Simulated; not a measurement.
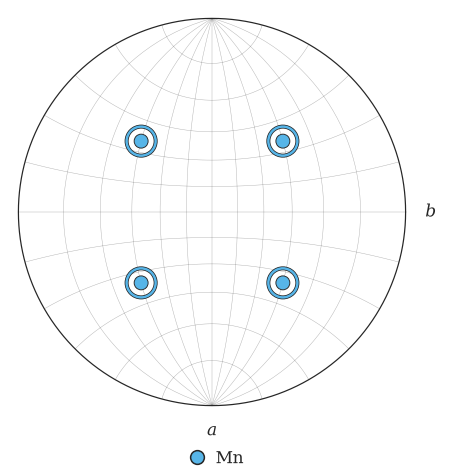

Directions from one rhodium atom at (1/2, 1/2, 1/2) to its bonded neighbours, in stereographic projection down c (filled: above the plane of the page or in it, open: below). Crystal: MnRh, a calculation's input that goes back to an entry of the Crystallography Open Database (an earlier step may have relaxed or displaced it). Symmetry computed with spglib at a tolerance of 0.002 Å; standard conventional cell.

Neighbours are counted up to 2.95 Å for Mn.

```
Mn Rh
1.0
     3.04400    0.00000    0.00000
     0.00000    3.04400    0.00000
     0.00000    0.00000    3.04400
Mn Rh
1 1
Direct
  0.00000 0.00000 0.00000
  0.50000 0.50000 0.50000
```

### How many neighbours are there, and at what angles?

8: 8 Mn at 2.64 Å. Angles between bonds: 71° (12×), 109° (12×), 180° (4×).

### What is the site's symmetry in the crystal?

Point group m-3m (Oh), order 48: three fourfold axes, four threefold axes, six twofold axes, nine mirror planes, an inversion centre. In Pm-3m (No. 221) this is Wyckoff position 1b.

A run of the PBEsol single point behind this (2 atoms in its input) took 19 s of wall time on one thread of Arm Neoverse V2, with a peak memory of 0.45 GiB. The host was shared, and the program was a development build.
